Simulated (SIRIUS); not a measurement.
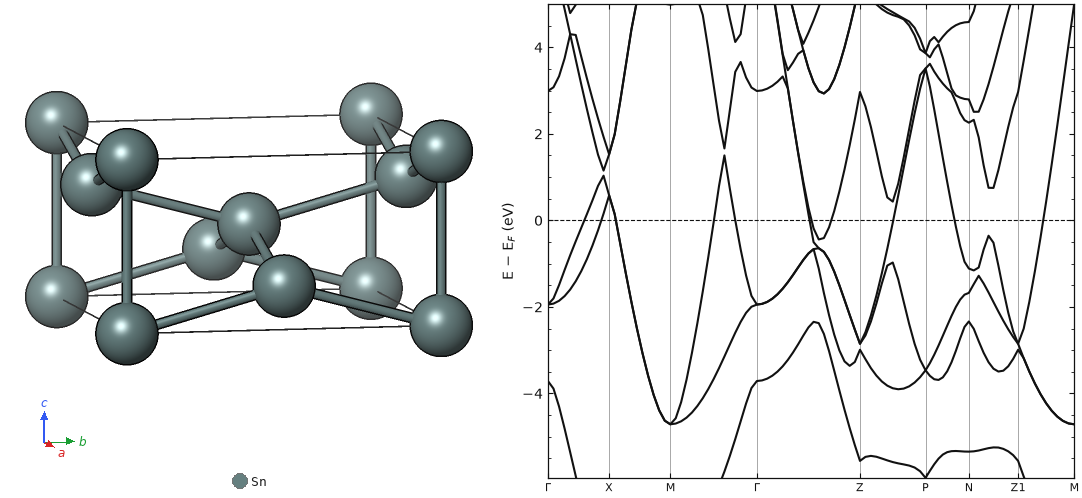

Band structure, beside the structure. Energies are counted from the Fermi level. The path runs straight from each named point to the next.

System: Sn, space group I4_1/amd (No. 141), 2 atoms in the primitive cell.

```xyz
2
Lattice="-2.9401 2.9401 1.5993 2.9401 -2.9401 1.5993 2.9401 2.9401 -1.5993" Properties=species:S:1:pos:R:3 pbc="T T T"
Sn    0.0000    0.0000    0.0000
Sn    0.0000    2.9401    0.7997
```

Method: PBE, all-electron FP-LAPW (Koelling-Harmon valence), no spin polarisation, no spin-orbit coupling, 9×9×9 k mesh, Fermi-Dirac smearing of 0.05 eV (SIRIUS 7.12.0).

> Does this material conduct, going by its bands?

A metal: 4 bands cross the Fermi level along this path.

> Which levels at P lie nearest to the Fermi level?

At P the nearest levels lie 3.46 eV below and 3.51 eV above the Fermi level.

> On which lines of the path do bands cross the Fermi level?

Bands cross the Fermi level on Γ–X, X–M, M–Γ, Γ–Z, Z–P, P–N and Z1–M, and not on N–Z1.

Spin-orbit coupling is left out, which matters for Sn. The k mesh is thin for a metal, so its Fermi level is uncertain. Bands are joined in order of energy, so crossings between the computed points show as kinks or gaps. In reduced coordinates of the cell that was run, X is (0, 0, 0.5), M is (−0.5, 0.5, 0.5), Z is (0.324, 0.324, −0.324), P is (0.25, 0.25, 0.25), N is (0, 0.5, 0) and Z1 is (−0.324, 0.676, 0.324).

The PBE band structure behind this (2 atoms in its input) needed 2.1 min (wall time) on one thread of Arm Neoverse N1. The host was shared with other jobs.
